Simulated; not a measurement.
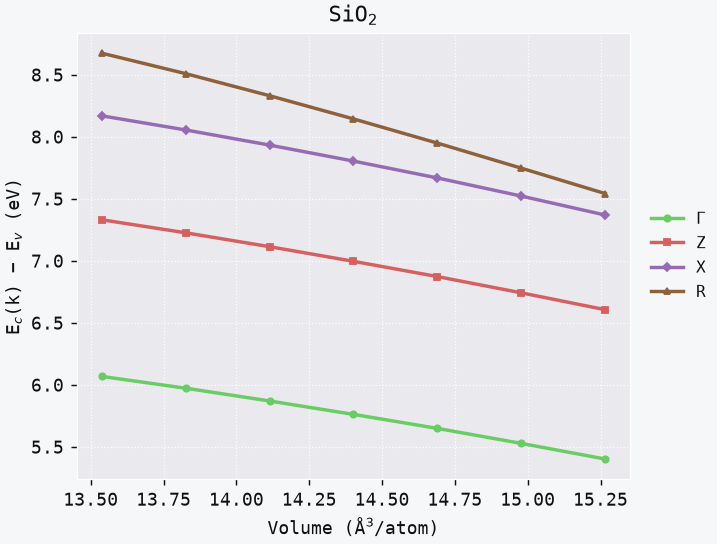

Lowest conduction level at each named k point, counted from the valence-band top at Γ.

System: SiO$_{2}$, space group P4_12_12, 12 atoms in the cell. The cell is scaled at fixed shape and fractional positions. At 14.40 Å³/atom, a = 4.982 Å, c = 6.963 Å (tetragonal axes). PBE, built-in PAW, no spin polarisation, no spin-orbit coupling, 6×6×4 k mesh, 420 eV cutoff.

How does each level move from 13.54 Å³/atom to 15.27 Å³/atom?

Answer. Γ falls by 0.67 eV, Z falls by 0.73 eV, X falls by 0.80 eV and R falls by 1.13 eV.

Which of these conduction levels is lowest, and does that change?

Answer. The lowest is the one at Γ, over the whole range, so among these points the gap stays direct.

What are the deformation potentials dE/d ln V?

Answer. Straight lines against ln V have slopes of −5.5 eV at Γ, −6.0 eV at Z, −6.6 eV at X and −9.5 eV at R. The points bend away from straight lines by up to 0.03 eV, so these are means over the range.

The values:
| volume | Γ (eV) | Z (eV) | X (eV) | R (eV) |
| --- | --- | --- | --- | --- |
| 13.54 Å³/atom | 6.07 | 7.33 | 8.17 | 8.67 |
| 13.83 Å³/atom | 5.97 | 7.22 | 8.05 | 8.51 |
| 14.11 Å³/atom | 5.87 | 7.11 | 7.93 | 8.33 |
| 14.40 Å³/atom | 5.76 | 7.00 | 7.80 | 8.14 |
| 14.69 Å³/atom | 5.65 | 6.87 | 7.67 | 7.95 |
| 14.98 Å³/atom | 5.53 | 6.74 | 7.52 | 7.75 |
| 15.27 Å³/atom | 5.40 | 6.61 | 7.37 | 7.54 |

The cell was measured hot, at 340 K. LDA, GGA and most meta-GGA functionals understate gaps. The usual form of SiO2 is α-quartz.

Timing: 7 timed runs behind this (PBE single point; inputs of 12 atoms) needed 4.3 to 7.7 s of wall time each (median 5.1 s), on 4 threads of AMD EPYC 7R13 (Zen 3). Launch command: `dft run input.yaml --threads 4 --pin off --max-ram 11264MiB --backend cpu --events-out ev --progress --plain --runs-dir out`. The hosts were shared, and the program was a development build.
